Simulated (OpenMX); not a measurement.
**Energy of Hf along an even scaling of the cell**

System: Hf (Im-3m, 1 atom in the cell).
Method: Kohn-Sham DFT of a periodic cell, PBE, OpenMX 2013 PBE set, no spin polarisation (OpenMX 3.8.5).

The 7 runs differ only in the geometry, by an even scaling of the cell at fixed fractional positions. The structure derives from an entry of the Crystallography Open Database.

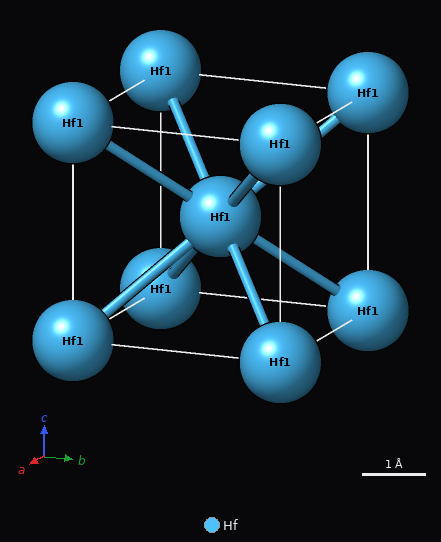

Figure 1. The structure of run 4 (ball-and-stick view of the cell 2 times as large as that of the calculation, set on its symmetry axes, seen slightly off an axis; atoms are numbered from 1 in the order of the input).

**Input of run 4**
```
System.CurrrentDirectory             ./
System.Name                          Hf
DATA.PATH                            ./DFT_DATA13
level.of.stdout                      1
level.of.fileout                     0
Species.Number                       1
<Definition.of.Atomic.Species
  Hf  Hf7.0-s3p2d2f1         Hf_PBE13
Definition.of.Atomic.Species>

Atoms.Number                         1
Atoms.SpeciesAndCoordinates.Unit     FRAC
<Atoms.SpeciesAndCoordinates
    1  Hf    0.0000000000    0.0000000000    0.0000000000   6.000  6.000
Atoms.SpeciesAndCoordinates>

Atoms.UnitVectors.Unit               Ang
<Atoms.UnitVectors
    -1.8050000000    1.8050000000    1.8050000000
     1.8050000000   -1.8050000000    1.8050000000
     1.8050000000    1.8050000000   -1.8050000000
Atoms.UnitVectors>

scf.XcType                           GGA-PBE
scf.SpinPolarization                 off
scf.ElectronicTemperature            580.226
scf.energycutoff                     350.0
scf.maxIter                          100
scf.EigenvalueSolver                 band
scf.Kgrid                            11 11 11
scf.Mixing.Type                      rmm-diisk
scf.Init.Mixing.Weight               0.05
scf.Min.Mixing.Weight                0.001
scf.Max.Mixing.Weight                0.3
scf.Mixing.History                   25
scf.Mixing.StartPulay                8
scf.criterion                        1.0e-8
scf.stress.tensor                    on
MD.Type                              nomd
```

Command:
```bash
openmx Hf.dat -nt 1 > Hf.std
```

Run 5 has the same physical settings and fractional positions; its lattice vectors (Å) are:
```
  -1.816954    1.816954    1.816954
   1.816954   -1.816954    1.816954
   1.816954    1.816954   -1.816954
```

**Results, with one run withheld**

```csv
run,volume per atom (Å³),"free energy per atom, from the lowest run given (meV)"
1,22.112,0.00
2,22.582,2.20
3,23.052,10.32
4,23.523,24.08
5,23.993,?
6,24.464,65.76
7,24.934,92.86
```

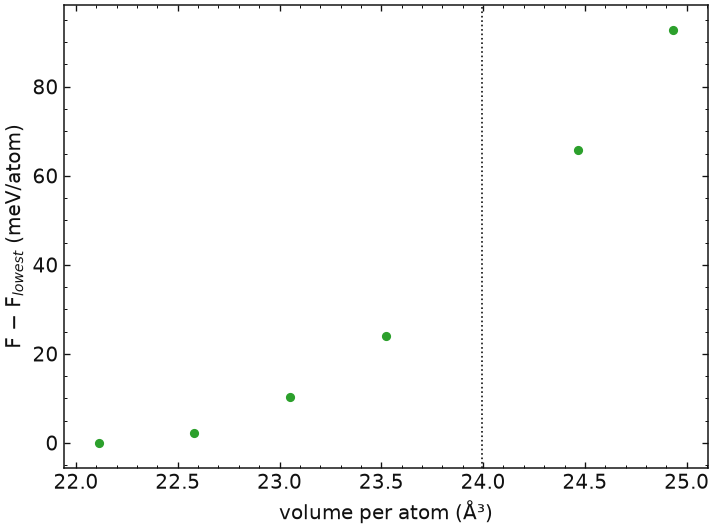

Figure 2. Free energy per atom of the runs given; the dotted line marks run 5.

What should run 5 give?

A cubic polynomial in V^(−2/3) (the Birch–Murnaghan form), fitted to the 6 runs given, misses them by at most 0.05 meV per atom. With x = V^(−2/3) − 0.12220 Å⁻², it reads F = 20.286 − 9177.4 x + 1.0375e+06 x² − 8.0102e+05 x³ (meV per atom). At run 5 it gives 42.65 meV per atom, and the run itself gives 42.82. The fit has its minimum at 22.188 Å³ per atom, where V d²F/dV² gives 106 GPa: the bulk modulus at this level, since symmetry fixes the shape and the positions.

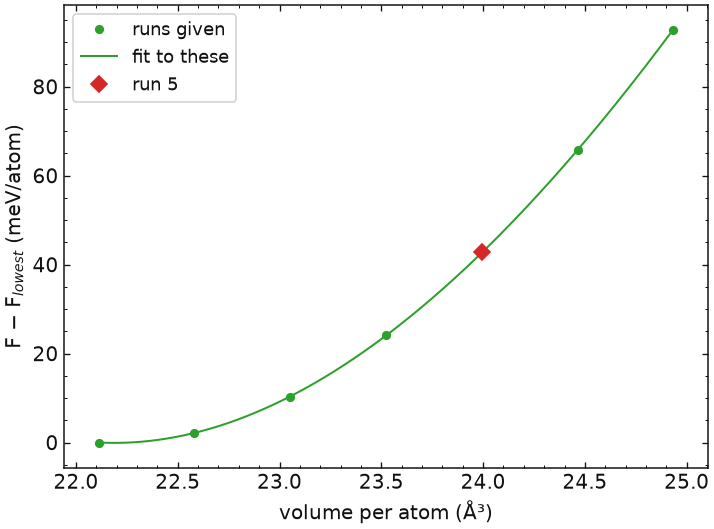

Figure 3. The fit and the withheld run.

**Some lines of the output (run 5)**
```
[...]
  Cell_Volume =    161.915449247867 (Bohr^3)
        Total energy (Hartree) at MD = 1
   kloop=0
   kloop=1
   kloop=665
```

Notes: Spin–orbit coupling is left out, which matters for Hf. With a small basis of atomic orbitals these values can differ much from converged plane-wave results.

Timing: 7 timed runs behind this (PBE single point) took 71 to 81 s of wall time each (median 74 s), on one thread of Arm Neoverse N1. The hosts were shared, so the times are rough.
